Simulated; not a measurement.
Consider SrHI.

```xyz
6
Lattice="4.2869 0.0000 0.0000 0.0000 4.2869 0.0000 0.0000 0.0000 8.9160" Properties=species:S:1:pos:R:3 pbc="T T T"
Sr    0.0000    2.1434    1.3214
Sr    2.1434    0.0000    7.5946
H     0.0000    0.0000    0.0000
H     2.1434    2.1434    0.0000
I     0.0000    2.1434    6.0503
I     2.1434    0.0000    2.8657
```

Space group P4/nmm.

Level of theory: DFT r2SCAN, scalar-relativistic, plane waves, PAW.

### What can the converged valence pseudo-density and electron localisation function tell about the bonding?

Sr–H (2.52 Å): the density is about 0.19 e/Å³ at the midpoint; the ELF climbs to about 1 towards the hydrogen.

### Does the calculation give a band gap?

It is gapped, with a Kohn–Sham gap of 3.9 eV on the k-point mesh (the band edges may lie off the mesh, which would make the gap smaller).

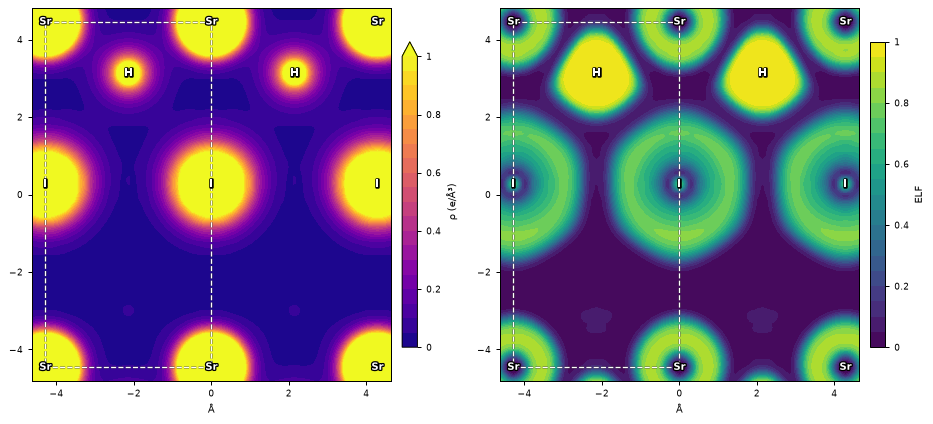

Computed valence pseudo-density and electron localisation function on the (100) plane of the conventional cell, in this order. 

In a PAW calculation such maps are meaningful between the atoms, not at the nuclei.

The r2SCAN cell relaxation behind this (6 atoms in its input) took 53 s on 2 threads of Arm Neoverse V2, with a peak memory of 0.81 GiB. Command: `dft run input.yaml --threads 2 --pin off --max-ram 5120MiB --backend cpu --events-out ev --progress --plain --runs-dir out`. The host was shared, so the time is rough. The program was a development build.
